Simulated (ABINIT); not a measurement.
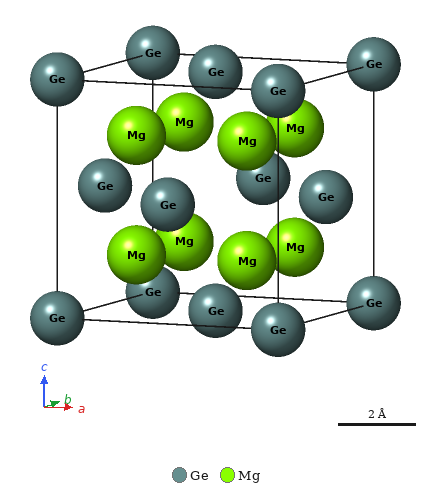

**Figure 1.** The input geometry (spheres-only view of the cell 4 times as large as that of the calculation, set on its symmetry axes, seen slightly off an axis).

# Positron calculation of Mg2Ge (part 1 of 2)

- system: Mg2Ge (Fm-3m, 3 atoms in the cell)
- method: Kohn-Sham DFT of a periodic cell, LDA, JTH PAW LDA v2.0, no spin polarisation (ABINIT 10.8.3)

The structure derives from an entry of the Crystallography Open Database.

## The input
```
ndtset 2

pp_dirpath "./"
pseudos "Ge.LDA_PW-JTH.xml, Mg.LDA_PW-JTH.xml"

acell 4.4449650373 4.4449650373 4.4449650373 Angstrom
rprim
     0.0000000000     0.7071067812     0.7071067812
     0.7071067812     0.0000000000     0.7071067812
     0.7071067812     0.7071067812     0.0000000000
ntypat 2
znucl 32 12
natom 3
typat 1 2 2
chkprim 0
chksymtnons 0
tolsym 1.0e-6
xred
            0.0            0.0            0.0
            3/4            3/4            3/4
            1/4            1/4            1/4

ecut 22.0
pawecutdg 44.0
ecutsm 0.5

ixc 7

nstep 80

iomode 3
prteig 0
prtebands 0
prtwf 0

kptopt1 1
ngkpt1 5 5 5
nshiftk1 1
shiftk1 0.0 0.0 0.0
nband1 21
occopt1 6
tsmear1 0.136 eV
tolvrs1 1.0e-10
prtden1 1

positron2 1
ixcpositron2 11
getden2 1
kptopt2 0
nkpt2 1
kpt2 0.0 0.0 0.0
nband2 1
occopt2 2
occ2 1.0
posocc2 1.0
toldfe2 1.0e-9
optforces2 0
optstress2 0
prtden2 0
```

Hardware: 1 thread of Arm Neoverse V1, 24 GiB of memory available, shared host.

Launch command:
```bash
abinit run.abi > log 2>&1
```

## The program's output
```
.Version 10.8.3 of ABINIT
 DATASET    1 : space group Fm -3 m (#225); Bravais cF (face-center cubic)
================================================================================
 Values of the parameters that define the memory need for DATASET  1.
     intxc =       0    ionmov =       0      iscf =      17    lmnmax =      18
     lnmax =       6     mgfft =      36  mpssoang =       3    mqgrid =    3001
     natom =       3  nloc_mem =       2    nspden =       1   nspinor =       1
    nsppol =       1      nsym =      48    n1xccc =       1    ntypat =       2
    occopt =       6   xclevel =       1
       mpw =        2075          nfft =       46656          nkpt =          10
 PAW method is used; the additional fine FFT grid is defined by:
   mgfftf=        54    nfftf =    157464
================================================================================
================================================================================

 DATASET    2 : space group Fm -3 m (#225); Bravais cF (face-center cubic)
================================================================================
 Values of the parameters that define the memory need for DATASET  2.
     intxc =       0    ionmov =       0      iscf =      17    lmnmax =      18
     lnmax =       6     mgfft =      36  mpssoang =       3    mqgrid =    3001
     natom =       3  nloc_mem =       2    nspden =       1   nspinor =       1
    nsppol =       1      nsym =      48    n1xccc =       1    ntypat =       2
    occopt =       2   xclevel =       1
       mpw =        1043          nfft =       46656          nkpt =           1
 PAW method is used; the additional fine FFT grid is defined by:
   mgfftf=        54    nfftf =    157464
================================================================================
================================================================================

--------------------------------------------------------------------------------
------------- Echo of variables that govern the present computation ------------
--------------------------------------------------------------------------------
 -outvars: echo values of preprocessed input variables --------
            acell      8.3997665597E+00  8.3997665597E+00  8.3997665597E+00 Bohr
              amu      7.26100000E+01  2.43050000E+01
          chkprim           0
      chksymtnons           0
             ecut      2.20000000E+01 Hartree
           ecutsm      5.00000000E-01 Hartree
           getden1          0
           getden2          1
              ixc           7
      ixcpositron1          1
      ixcpositron2         11
           jdtset        1    2
           kptopt1          1
           kptopt2          0
         kptrlatt        5    0    0      0    5    0      0    0    5
          kptrlen1     4.19988328E+01
          kptrlen2     3.00000000E+01
            natom           3
            nband1         21
            nband2          1
           ndtset           2
            ngfft          36      36      36
          ngfftdg          54      54      54
             nkpt1         10
             nkpt2          1
            nstep          80
             nsym          48
           ntypat           2
           occopt1          6
           occopt2          2
        optforces1          2
        optforces2          0
        optstress1          1
        optstress2          0
        pawecutdg      4.40000000E+01 Hartree
         positron1          0
         positron2          1
           prtden1          1
           prtden2          0
        prtebands           0
           prteig           0
            prtwf           0
            rprim      0.0000000000E+00  7.0710678120E-01  7.0710678120E-01
                       7.0710678120E-01  0.0000000000E+00  7.0710678120E-01
                       7.0710678120E-01  7.0710678120E-01  0.0000000000E+00
           shiftk1     0.00000000E+00  0.00000000E+00  0.00000000E+00
           shiftk2     5.00000000E-01  5.00000000E-01  5.00000000E-01
          spgroup         225
           toldfe1     0.00000000E+00 Hartree
           toldfe2     1.00000000E-09 Hartree
           tolsym      1.00000000E-06
           tolvrs1     1.00000000E-10
           tolvrs2     0.00000000E+00
           tsmear1     4.99790782E-03 Hartree
           tsmear2     1.00000000E-02 Hartree
            typat      1  2  2
           useylm           1
           xangst      0.0000000000E+00  0.0000000000E+00  0.0000000000E+00
                       4.7145973801E+00  4.7145973801E+00  4.7145973801E+00
                       1.5715324600E+00  1.5715324600E+00  1.5715324600E+00
            xcart      0.0000000000E+00  0.0000000000E+00  0.0000000000E+00
                       8.9092978423E+00  8.9092978423E+00  8.9092978423E+00
                       2.9697659474E+00  2.9697659474E+00  2.9697659474E+00
             xred      0.0000000000E+00  0.0000000000E+00  0.0000000000E+00
                       7.5000000000E-01  7.5000000000E-01  7.5000000000E-01
                       2.5000000000E-01  2.5000000000E-01  2.5000000000E-01
            znucl       32.00000   12.00000

================================================================================

 chkinp: Checking input parameters for consistency, jdtset=   1.

 chkinp: Checking input parameters for consistency, jdtset=   2.

================================================================================
== DATASET  1 ==================================================================

--- !DatasetInfo
iteration_state: {dtset: 1, }
dimensions: {natom: 3, nkpt: 10, mband: 21, nsppol: 1, nspinor: 1, nspden: 1, mpw: 2075, }
cutoff_energies: {ecut:  22.0, pawecutdg:  44.0, }
electrons: {nelect:   3.40000000E+01, charge:   0.00000000E+00, occopt:   6.00000000E+00, tsmear:   4.99790782E-03, }
meta: {optdriver: 0, ionmov: 0, optcell: 0, iscf: 17, paral_kgb: 0, }
...

 Exchange-correlation functional for the present dataset will be:
  LDA: Perdew-Wang 92 LSD fit to Ceperley-Alder data - ixc=7
  J.P.Perdew and Y.Wang, PRB 45, 13244 (1992)

 Real(R)+Recip(G) space primitive vectors, cartesian coordinates (Bohr,Bohr^-1):
 R(1)=  0.0000000  5.9395319  5.9395319  G(1)= -0.0841817  0.0841817  0.0841817
 R(2)=  5.9395319  0.0000000  5.9395319  G(2)=  0.0841817 -0.0841817  0.0841817
 R(3)=  5.9395319  5.9395319  0.0000000  G(3)=  0.0841817  0.0841817 -0.0841817
 Unit cell volume ucvol=  4.1907008E+02 bohr^3
 Angles (23,13,12)=  6.00000000E+01  6.00000000E+01  6.00000000E+01 degrees

 Coarse grid specifications (used for wave-functions):

 getcut: wavevector=  0.0000  0.0000  0.0000  ngfft=  36  36  36
         ecut(hartree)=     22.000   => boxcut(ratio)=   2.02983

 Fine grid specifications (used for densities):

 getcut: wavevector=  0.0000  0.0000  0.0000  ngfft=  54  54  54
         ecut(hartree)=     44.000   => boxcut(ratio)=   2.15369

--- Pseudopotential description ------------------------------------------------
- pspini: atom type   1  psp file is ./Ge.LDA_PW-JTH.xml
 Pseudopotential format is: paw10
 basis_size (lnmax)=  6 (lmn_size= 18), orbitals=   0   0   1   1   2   2
 Spheres core radius: rc_sph= 2.30476891
 Shapefunction is SIN type: shapef(r)=[sin(pi*r/rshp)/(pi*r/rshp)]**2
 Radius for shape functions =  1.99988291
 Compensation charge density is not taken into account in XC energy/potential

- pspini: atom type   2  psp file is ./Mg.LDA_PW-JTH.xml
 Pseudopotential format is: paw10
 basis_size (lnmax)=  4 (lmn_size=  8), orbitals=   0   0   1   1
 Spheres core radius: rc_sph= 1.90157919
 Shapefunction is SIN type: shapef(r)=[sin(pi*r/rshp)/(pi*r/rshp)]**2
 Radius for shape functions =  1.70710089
 Compensation charge density is not taken into account in XC energy/potential

   1.39948865E+03                                ecore*ucvol(ha*bohr**3)
--------------------------------------------------------------------------------

================================================================================

--- !BeginCycle
iteration_state: {dtset: 1, }
solver: {iscf: 17, nstep: 80, nline: 4, wfoptalg: 10, }
tolerances: {tolvrs: 1.00E-10, }
...

     iter   Etot(hartree)      deltaE(h)  residm     nres2
 ETOT  1  -221.29705878874    -2.213E+02 5.246E+00 2.800E+00
 ETOT  2  -222.86050604960    -1.563E+00 5.316E-02 4.158E+00
 ETOT  3  -222.83849641053     2.201E-02 1.307E-01 1.270E+00
 ETOT  4  -222.83410950916     4.387E-03 3.657E-03 4.095E-01
 ETOT  5  -222.83253762459     1.572E-03 5.048E-03 4.833E-02
 ETOT  6  -222.83244158061     9.604E-05 2.301E-03 2.613E-03
 ETOT  7  -222.83243473802     6.843E-06 2.630E-03 3.434E-04
 ETOT  8  -222.83243429239     4.456E-07 8.937E-04 8.720E-05
 ETOT  9  -222.83243412363     1.688E-07 2.411E-03 4.393E-06
 ETOT 10  -222.83243411210     1.154E-08 6.796E-04 1.372E-07
 ETOT 11  -222.83243411170     4.020E-10 1.170E-03 8.182E-09
 ETOT 12  -222.83243411168     1.864E-11 1.908E-04 6.916E-10
 ETOT 13  -222.83243411167     3.979E-12 1.154E-05 1.404E-11

 At SCF step   13       nres2   =  1.40E-11 < tolvrs=  1.00E-10 =>converged.

 Cartesian components of stress tensor (hartree/bohr^3)
  sigma(1 1)= -9.01321838E-08  sigma(3 2)=  0.00000000E+00
  sigma(2 2)= -9.01321838E-08  sigma(3 1)=  0.00000000E+00
  sigma(3 3)= -9.01321838E-08  sigma(2 1)=  0.00000000E+00

--- !ResultsGS
iteration_state: {dtset: 1, }
comment   : Summary of ground state results
lattice_vectors:
- [  0.0000000,   5.9395319,   5.9395319, ]
- [  5.9395319,   0.0000000,   5.9395319, ]
- [  5.9395319,   5.9395319,   0.0000000, ]
lattice_lengths: [   8.39977,    8.39977,    8.39977, ]
lattice_angles: [ 60.000,  60.000,  60.000, ] # degrees, (23, 13, 12)
lattice_volume:   4.1907008E+02
convergence: {deltae:  3.979E-12, res2:  1.404E-11, residm:  1.154E-05, diffor: null, }
etotal    :  -2.22832434E+02
entropy   :   0.00000000E+00
fermie    :   2.18674348E-01
cartesian_stress_tensor: # hartree/bohr^3
- [ -9.01321838E-08,   0.00000000E+00,   0.00000000E+00, ]
- [  0.00000000E+00,  -9.01321838E-08,   0.00000000E+00, ]
- [  0.00000000E+00,   0.00000000E+00,  -9.01321838E-08, ]
pressure_GPa:   2.6518E-03
xred      :
- [  0.0000E+00,   0.0000E+00,   0.0000E+00, Ge]
- [  7.5000E-01,   7.5000E-01,   7.5000E-01, Mg]
- [  2.5000E-01,   2.5000E-01,   2.5000E-01, Mg]
cartesian_forces: # hartree/bohr
- [ -1.47572592E-31,   4.42717776E-31,  -3.83688739E-31, ]
- [  9.14950070E-31,  -9.73979107E-31,   6.78833923E-31, ]
- [ -7.67377478E-31,   5.31261331E-31,  -2.95145184E-31, ]
force_length_stats: {min:   6.04147124E-31, max:   1.49886104E-30, mean:   1.02729800E-30, }
...

 Integrated electronic density in atomic spheres:
 ------------------------------------------------
 Atom  Sphere_radius  Integrated_density
    1        2.30477         12.48382442
    2        1.90158          8.23196922
    3        1.90158          8.23196922

================================================================================

 ----iterations are completed or convergence reached----

 Mean square residual over all n,k,spin=   70.567E-09; max=  11.540E-06
 reduced coordinates (array xred) for    3 atoms
       0.000000000000      0.000000000000      0.000000000000
       0.750000000000      0.750000000000      0.750000000000
       0.250000000000      0.250000000000      0.250000000000
 rms dE/dt=  4.5848E-30; max dE/dt=  3.1554E-30; dE/dt below (all hartree)
    1       0.000000000000      0.000000000000      0.000000000000
    2       0.000000000000     -0.000000000000      0.000000000000
    3      -0.000000000000      0.000000000000      0.000000000000

 cartesian coordinates (angstrom) at end:
    1      0.00000000000000     0.00000000000000     0.00000000000000
    2      4.71459738010761     4.71459738010761     4.71459738010761
    3      1.57153246003587     1.57153246003587     1.57153246003587

 cartesian forces (hartree/bohr) at end:
    1     -0.00000000000000     0.00000000000000    -0.00000000000000
    2      0.00000000000000    -0.00000000000000     0.00000000000000
    3     -0.00000000000000     0.00000000000000    -0.00000000000000
 frms,max,avg= 6.2979676E-31 9.7397911E-31   0.000E+00  0.000E+00  0.000E+00 h/b
```

Timing: the ABINIT run behind this (3 atoms in its input) took 20 s on one thread of Arm Neoverse V1. The machine was shared with other jobs.
